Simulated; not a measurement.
## Single-point calculation, with input and output: Ga₆P₆SO₂ (part 1 of 2)

Ga₆P₆SO₂ (slab, 30 atoms in the cell), computed with DFT PBE+D3(BJ), scalar-relativistic, plane waves, PAW, no spin polarisation.

The structure derives from an entry of the Crystallography Open Database. It belongs to a series of runs on one base structure; here: the whole at its places in the relaxed adsorbed structure. Figures and captions count atoms from 1; the log counts them from 0 in places.

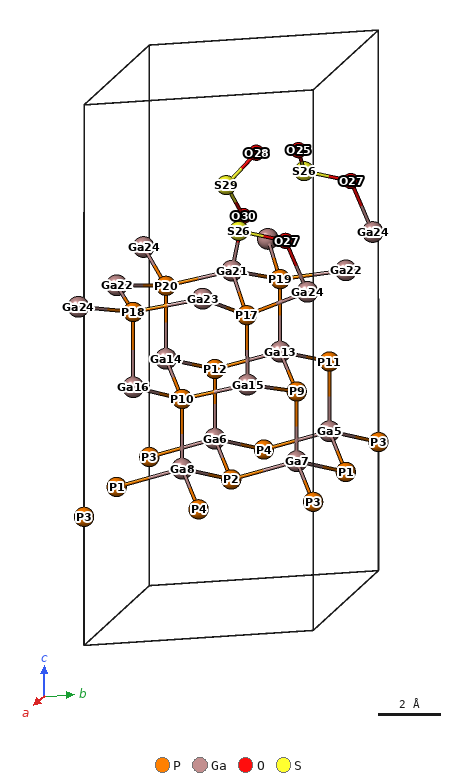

Figure 1. The input geometry (ball-and-stick view of the cell of the calculation, with the vacuum cut short, seen slightly off an axis; atoms are numbered from 1 in the order of the input). An atom can appear more than once, as a periodic image.

Input file:
```yaml
crystal:
  lattice:
    - [7.701573418, 0.0, 0.0]
    - [-3.850786709, 6.6697582291, 0.0]
    - [0.0, 0.0, 27.405046909]
  atoms:
    - { symbol: P, position: [0.5, 0.0, 0.2919170337] }
    - { symbol: P, position: [0.5, 0.5, 0.2919170337] }
    - { symbol: P, position: [0.0, 0.0, 0.2919170337] }
    - { symbol: P, position: [0.0, 0.5, 0.2919170337] }
    - { symbol: Ga, position: [0.1666666667, 0.8333333333, 0.3205992887] }
    - { symbol: Ga, position: [0.1666666667, 0.3333333333, 0.3205992887] }
    - { symbol: Ga, position: [0.6666666667, 0.8333333333, 0.3205992887] }
    - { symbol: Ga, position: [0.6666666667, 0.3333333333, 0.3205992887] }
    - { symbol: P, position: [0.6666666667, 0.8333333333, 0.4066460539] }
    - { symbol: P, position: [0.6666666667, 0.3333333333, 0.4066460539] }
    - { symbol: P, position: [0.1666666667, 0.8333333333, 0.4066460539] }
    - { symbol: P, position: [0.1666666667, 0.3333333333, 0.4066460539] }
    - { symbol: Ga, position: [0.3327368363, 0.6659313873, 0.4341908816] }
    - { symbol: Ga, position: [0.3334468962, 0.1674209152, 0.4347247414] }
    - { symbol: Ga, position: [0.8325836007, 0.6662689692, 0.4303867449] }
    - { symbol: Ga, position: [0.8351439424, 0.167430998, 0.4366241468] }
    - { symbol: P, position: [0.8239202622, 0.6598048019, 0.5155912681] }
    - { symbol: P, position: [0.849878525, 0.1719261544, 0.5305516508] }
    - { symbol: P, position: [0.3303765046, 0.6648632265, 0.5235463486] }
    - { symbol: P, position: [0.333527658, 0.1675981625, 0.5247255257] }
    - { symbol: Ga, position: [0.50404409, 0.5043654801, 0.5498278116] }
    - { symbol: Ga, position: [0.5079274592, 0.002570385, 0.5412795575] }
    - { symbol: Ga, position: [-0.0023141396, 0.5166895588, 0.5514300091] }
    - { symbol: Ga, position: [-0.0007780542, -0.0253684932, 0.5515189453] }
    - { symbol: O, position: [0.1294287328, -0.3126237887, 0.6675234111] }
    - { symbol: S, position: [-0.0178675669, -0.3294699977, 0.6310225657] }
    - { symbol: O, position: [0.0144513108, -0.1162387804, 0.6172551667] }
    - { symbol: O, position: [0.6535444625, 0.6532249059, 0.7036501435] }
    - { symbol: S, position: [0.6284381048, 0.5147491973, 0.6643656759] }
    - { symbol: O, position: [0.5363637598, 0.5626308906, 0.6187144813] }
basis:
  ecutwfc: 420
kpoints:
  mp_grid: { grid: [3, 3, 1] }
hamiltonian:
  xc: pbe
  dispersion: d3bj
scf:
  occupations: { method: gaussian, width: 0.05 }
output:
  forces: true
  eigenvalues: true
  write_density: true
  volumetric_format: npy
efield:
  axis: 3
  dipole_correction: true
  ramp_width: 0.04
```

Run on 4 threads of Arm Neoverse V1, 24 GiB of memory available, shared host.

Launch command:
```bash
dft run input.yaml --threads 4 --pin off --max-ram 10240MiB --backend cpu --events-out ev --progress --plain --runs-dir out
```

Output:
```
Engine: dft, aarch64-unknown-linux-gnu
Pseudopotentials: kind: paw
Pseudopotential: P, paw, valence charge 5, recommended cutoff 420 eV (normal), P.paw
Pseudopotential: Ga, paw, valence charge 13, recommended cutoff 420 eV (normal), Ga.paw
Pseudopotential: O, paw, valence charge 6, recommended cutoff 420 eV (normal), O.paw
Pseudopotential: S, paw, valence charge 6, recommended cutoff 420 eV (normal), S.paw
Functional definition: PBE
  parameter kappa = 0.804
  parameter beta = 0.06672455060314922
  exchange = pbe_x(kappa = kappa, mu = beta*pi^2/3)
  correlation = pbe_c(beta = beta)
Crystal: 30 atoms, lattice volume = 1407.732 Å³
Basis set: ecut = 420 eV, 27457 PW (Γ), exchange–correlation on 108×108×384 points (8 copies of the dense FFT grid, shifted against one another)
Bands: 156, of which v1, the nominal top of the filled ones, is band 126 counted from 1 (125 counted from 0)
Symmetry: 1 space group operations
Space group: P1 (ITA 1), of the structure as read, at distance tolerance 1.1e-4 Å
k-points: 5 of 9 (time reversal used)
Non-local potential: P, projectors of the file, l = 0: 2, l = 1: 2, l = 2: 2
Non-local potential: Ga, projectors of the file, l = 0: 2, l = 1: 2, l = 2: 3, l = 3: 1
Non-local potential: O, projectors of the file, l = 0: 2, l = 1: 2, l = 2: 1
Non-local potential: S, projectors of the file, l = 0: 2, l = 1: 2, l = 2: 2
PAW form: soft (Blöchl's): semilocal exchange-correlation on the pseudo side does not see the compensation charge
PAW one-centre angular grid: P, 110 points (default); XC on 64 Gauss nodes
PAW one-centre angular grid: Ga, 590 points (default); XC on 64 Gauss nodes
PAW one-centre angular grid: O, 110 points (default); XC on 64 Gauss nodes
PAW one-centre angular grid: S, 110 points (default); XC on 64 Gauss nodes
Initial density: superposition of atomic densities (neutral atoms: chi_scale 0, normalization atom), corrected by the library's trained network
Initial wavefunctions: pseudopotential atomic-orbital guess
Functional: x = pbe(κ = 0.804, μ = 0.2195149727645171), c = pbe(β = 0.06672455060314922)
SCF iter   1: F=—  HF=-58545.149416 eV  |F-HF|=—  |Δ(HF+E_count)|=         —  Δρ=3.04e-3  dr2=2.07e-1  ethr=1.77e-3  p=0.134 e·Å  D=1.72e-2 V/Å  ΔV_dip=-0.47 eV  dr2_dipole=2.11e-2  V_vac-E_F(+/−)=5.72/6.19 eV  ⟨swp⟩=8.0  Hψ=3861  notcnv=0  defer=54
efield: sawtooth ramp at fractional position 0.9778 (placed from the atoms, in the widest stretch of the axis that holds none; the zero of the levels goes with the place), width 0.0400; the density the first Hamiltonian is built on has a dipole p = 0.134 e·Å; the dipole correction subtracts the counter field D = 1.72e-2 V/Å, which shifts the + side's vacuum level by -0.47 eV against the − side's; the planar-averaged density in the ramp window peaks in size at 1.7e-5 e/Å³
preconditioner: auto → LDOS  [metal: Δε(μ)=0.027 eV  Ē_g=13.576 eV  σ=0.050 eV  W_gap=0.30  n_scr=214 (ndim 8)  ℏωp=15.7 eV  f_vac=0.561  D(μ)=33.25/eV (n_scr^D=228)  β→1.0]
SCF iter   2: F=—  HF=-58545.170145 eV  |F-HF|=—  |Δ(HF+E_count)|=   2.07e-2  Δρ=3.84e-3  dr2=2.88e-1  ethr=8.20e-5  p=0.035 e·Å  D=4.52e-3 V/Å  ΔV_dip=-0.12 eV  dr2_dipole=2.69e-4  V_vac-E_F(+/−)=6.09/6.22 eV  ⟨swp⟩=3.0  Hψ=1591  notcnv=0  defer=120
SCF iter   3: F=—  HF=-58545.126313 eV  |F-HF|=—  |Δ(HF+E_count)|=   4.38e-2  Δρ=1.75e-3  dr2=5.31e-2  ethr=8.20e-5  p=0.070 e·Å  D=9.03e-3 V/Å  ΔV_dip=-0.25 eV  dr2_dipole=4.12e-3  V_vac-E_F(+/−)=5.98/6.22 eV  ⟨swp⟩=3.0  Hψ=1518  notcnv=0  defer=120
SCF iter   4: F=—  HF=-58545.118620 eV  |F-HF|=—  |Δ(HF+E_count)|=   7.69e-3  Δρ=5.02e-4  dr2=9.20e-3  ethr=2.11e-5  p=0.061 e·Å  D=7.90e-3 V/Å  ΔV_dip=-0.22 eV  dr2_dipole=1.03e-3  V_vac-E_F(+/−)=6.01/6.22 eV  ⟨swp⟩=2.0  Hψ=1343  notcnv=0  defer=120
SCF iter   5: F=—  HF=-58545.117911 eV  |F-HF|=—  |Δ(HF+E_count)|=   7.09e-4  Δρ=2.88e-4  dr2=4.10e-3  ethr=3.65e-6  p=0.059 e·Å  D=7.61e-3 V/Å  ΔV_dip=-0.21 eV  dr2_dipole=7.21e-4  V_vac-E_F(+/−)=6.01/6.22 eV  ⟨swp⟩=2.0  Hψ=913  notcnv=0  defer=120
SCF iter   6: F=—  HF=-58545.117763 eV  |F-HF|=—  |Δ(HF+E_count)|=   1.48e-4  Δρ=1.64e-4  dr2=1.60e-3  ethr=1.63e-6  p=0.054 e·Å  D=6.98e-3 V/Å  ΔV_dip=-0.19 eV  dr2_dipole=1.95e-4  V_vac-E_F(+/−)=6.03/6.22 eV  ⟨swp⟩=2.0  Hψ=751  notcnv=0  defer=120
SCF iter   7: F=—  HF=-58545.117737 eV  |F-HF|=—  |Δ(HF+E_count)|=   2.51e-5  Δρ=1.03e-4  dr2=6.08e-4  ethr=6.37e-7  p=0.054 e·Å  D=6.89e-3 V/Å  ΔV_dip=-0.19 eV  dr2_dipole=8.79e-5  V_vac-E_F(+/−)=6.03/6.21 eV  ⟨swp⟩=2.0  Hψ=896  notcnv=0  defer=120
SCF iter   8: F=—  HF=-58545.117723 eV  |F-HF|=—  |Δ(HF+E_count)|=   1.41e-5  Δρ=6.42e-5  dr2=3.26e-4  ethr=2.41e-7  p=0.053 e·Å  D=6.79e-3 V/Å  ΔV_dip=-0.19 eV  dr2_dipole=3.82e-5  V_vac-E_F(+/−)=6.03/6.21 eV  ⟨swp⟩=2.0  Hψ=941  notcnv=0  defer=120
SCF iter   9: F=—  HF=-58545.117705 eV  |F-HF|=—  |Δ(HF+E_count)|=   1.85e-5  Δρ=4.14e-5  dr2=1.41e-4  ethr=1.29e-7  p=0.052 e·Å  D=6.75e-3 V/Å  ΔV_dip=-0.18 eV  dr2_dipole=1.45e-5  V_vac-E_F(+/−)=6.03/6.21 eV  ⟨swp⟩=2.0  Hψ=896  notcnv=0  defer=120
SCF iter  10: F=—  HF=-58545.117697 eV  |F-HF|=—  |Δ(HF+E_count)|=   8.19e-6  Δρ=2.53e-5  dr2=4.14e-5  ethr=5.58e-8  p=0.052 e·Å  D=6.73e-3 V/Å  ΔV_dip=-0.18 eV  dr2_dipole=6.59e-6  V_vac-E_F(+/−)=6.03/6.21 eV  ⟨swp⟩=2.0  Hψ=924  notcnv=0  defer=120
SCF iter  11: F=—  HF=-58545.117786 eV  |F-HF|=—  |Δ(HF+E_count)|=   8.91e-5  Δρ=1.49e-5  dr2=1.42e-5  ethr=1.64e-8  p=0.052 e·Å  D=6.70e-3 V/Å  ΔV_dip=-0.18 eV  dr2_dipole=2.21e-6  V_vac-E_F(+/−)=6.03/6.21 eV  ⟨swp⟩=2.0  Hψ=992  notcnv=0  defer=120
SCF iter  12: F=—  HF=-58545.117785 eV  |F-HF|=—  |Δ(HF+E_count)|=   3.26e-7  Δρ=9.10e-6  dr2=4.35e-6  ethr=5.62e-9  p=0.052 e·Å  D=6.68e-3 V/Å  ΔV_dip=-0.18 eV  dr2_dipole=6.90e-7  V_vac-E_F(+/−)=6.03/6.21 eV  ⟨swp⟩=2.0  Hψ=880  notcnv=0  defer=120
SCF iter  13: F=—  HF=-58545.117786 eV  |F-HF|=—  |Δ(HF+E_count)|=   1.11e-6  Δρ=6.70e-6  dr2=1.53e-6  ethr=1.73e-9  p=0.052 e·Å  D=6.66e-3 V/Å  ΔV_dip=-0.18 eV  dr2_dipole=1.75e-7  V_vac-E_F(+/−)=6.03/6.21 eV  ⟨swp⟩=2.0  Hψ=953  notcnv=0  defer=120
SCF iter  14: F=—  HF=-58545.117787 eV  |F-HF|=—  |Δ(HF+E_count)|=   3.53e-7  Δρ=4.97e-6  dr2=6.41e-7  ethr=6.09e-10  p=0.052 e·Å  D=6.65e-3 V/Å  ΔV_dip=-0.18 eV  dr2_dipole=6.03e-8  V_vac-E_F(+/−)=6.03/6.21 eV  ⟨swp⟩=2.0  Hψ=1277  notcnv=0  defer=120
SCF iter  15: F=—  HF=-58545.117787 eV  |F-HF|=—  |Δ(HF+E_count)|=   1.56e-7  Δρ=2.51e-6  dr2=1.61e-7  ethr=2.54e-10  p=0.052 e·Å  D=6.64e-3 V/Å  ΔV_dip=-0.18 eV  dr2_dipole=1.98e-9  V_vac-E_F(+/−)=6.03/6.21 eV  ⟨swp⟩=2.0  Hψ=1282  notcnv=0  defer=120
SCF iter  16: F=-58545.117787 eV  HF=-58545.117787 eV  |F-HF|=1.67e-7  |Δ(HF+E_count)|=   1.45e-7  Δρ=1.45e-6  dr2=4.98e-8  ethr=3.97e-11  p=0.052 e·Å  D=6.64e-3 V/Å  ΔV_dip=-0.18 eV  dr2_dipole=2.19e-11  V_vac-E_F(+/−)=6.03/6.21 eV  ⟨swp⟩=15.0  Hψ=4664  notcnv=0
SCF 1 converged in 16 iterations: F = -58545.117787 eV  dr2 = 4.98e-8
  greatest PAW one-centre occupation: 0.995 electrons in one spin orbital (limit 2), on the Ga atom at site 23 (counted from 0), in its partial waves of l = 2
```

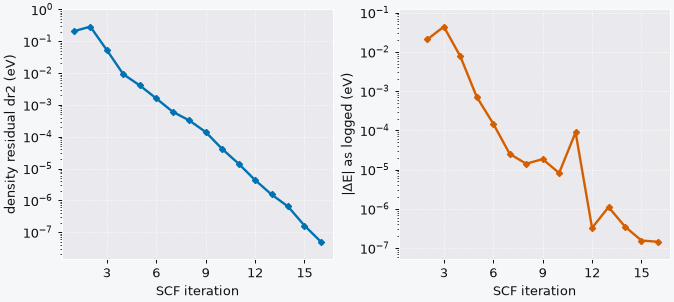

Figure 2. Convergence of the self-consistent field: density residual dr2 and size of the energy change against the SCF iteration. The residual falls almost steadily, with no more than small rises.

```
SCF converged after 16 iterations
Free energy (F): -58545.117787 eV
Harris-Foulkes:  -58545.117787 eV  (|F-HF|=1.67e-7)
Internal energy: -58545.073889 eV  (E = F + TS)
E sigma→0 (E₀):  -58545.095838 eV
Entropy (-TS):   -0.043898 eV (-1.463 meV/atom)
Fermi energy:    -0.811443 eV
Dipole field:    D = 0.006644 V/Å  (p = 0.051689 e·Å, saw-weighted, corrected)
Work function:   Φ+ = 6.0294 eV   Φ− = 6.2115 eV
Levels:          The Fermi level and band energies are counted from a zero that moves with the ramp; work functions are not
--- Per-component energies (eV) ---
  E_band       = -2793.755892
  E_kinetic    = 3140.378016
  E_local      = -208927.228217  (includes V_loc(G=0)·N_el)
  E_nonlocal   = 5754.840455
  E_hartree    = 102189.529008
  E_xc         = -2047.690248
  E_vxc        = -1964.662723  (∫ρ·V_xc dr)
  E_paw        = -32531.342670  (= ΣΔE_a)
  E_vpaw       = -5177.968465  (= ΣTr[D̂ρ^β])
  E_aug_tail   = 0.008377  (compensation charges beyond the density's cutoff)
  E_efield     = 0.000172  (sawtooth field / dipole correction)
  E_vefield    = 1.788752  (∫n·V_field dr)
  E_ewald      = 73883.046614
  E_disp       = -6.615396  (pairwise vdW)
  E_smearing   = -0.043898  (= −TS)
  E_closure    = -0.000000  (closes the sum)
  Σ components = -58545.117787   (vs F -58545.117787, Δ=0.00e0)
--- Forces (eV/Å), atoms counted from 1 ---
  atom   1  P     -0.00699802    -0.00172661     0.01645343
  atom   2  P      0.00280191    -0.00435744     0.11594380
  atom   3  P     -0.01099668     0.02263954     0.06946904
  atom   4  P      0.01866194    -0.02310833     0.08832130
  atom   5  Ga     0.01999944     0.02037214    -0.53484953
  atom   6  Ga    -0.01006752    -0.01652891    -0.58901671
  atom   7  Ga    -0.02824077     0.03639176    -0.53959943
  atom   8  Ga     0.01436854    -0.04630745    -0.53976622
  atom   9  P     -0.25742444     0.29967174     0.44585907
  atom  10  P      0.13690659    -0.37548235     0.45949871
  atom  11  P      0.17582821     0.15845024     0.36960817
  atom  12  P     -0.05476579    -0.06614666     0.63759193
  atom  13  Ga     0.00053355     0.00136449     0.00542995
  atom  14  Ga     0.00047246     0.00211285     0.00804578
  atom  15  Ga    -0.00288783    -0.00019938     0.00382779
  atom  16  Ga     0.00056183    -0.00282599    -0.00346397
  atom  17  P     -0.00835791    -0.00878031    -0.00123246
  atom  18  P     -0.00008897     0.00462852     0.00277541
  atom  19  P      0.00127776     0.00371838    -0.00701700
  atom  20  P      0.00059740    -0.00246538     0.00601997
  atom  21  Ga    -0.00061126     0.01199949    -0.00476031
  atom  22  Ga    -0.00926527    -0.00384327    -0.00174773
  atom  23  Ga     0.01182303    -0.00505451    -0.00777997
  atom  24  Ga     0.01432982     0.00823438    -0.00748299
  atom  25  O     -0.01676869     0.00426048    -0.02155726
  atom  26  S      0.00635192    -0.00937814     0.02748010
  atom  27  O      0.00370677     0.00107771     0.00894972
  atom  28  O      0.00170799    -0.00500984    -0.01451877
  atom  29  S      0.00036046     0.00924388     0.00399030
  atom  30  O     -0.00383417    -0.01294259     0.00350958
  max |Σ_I F_I| component: 1.83e-5 eV/Å
--- Band table (eV; the first three rows and the last of 5) ---
```

The PBE+D3(BJ) single point behind this (30 atoms in its input) took 72 s on 4 threads of Arm Neoverse V1. The machine was shared with other jobs. The program was a development build.
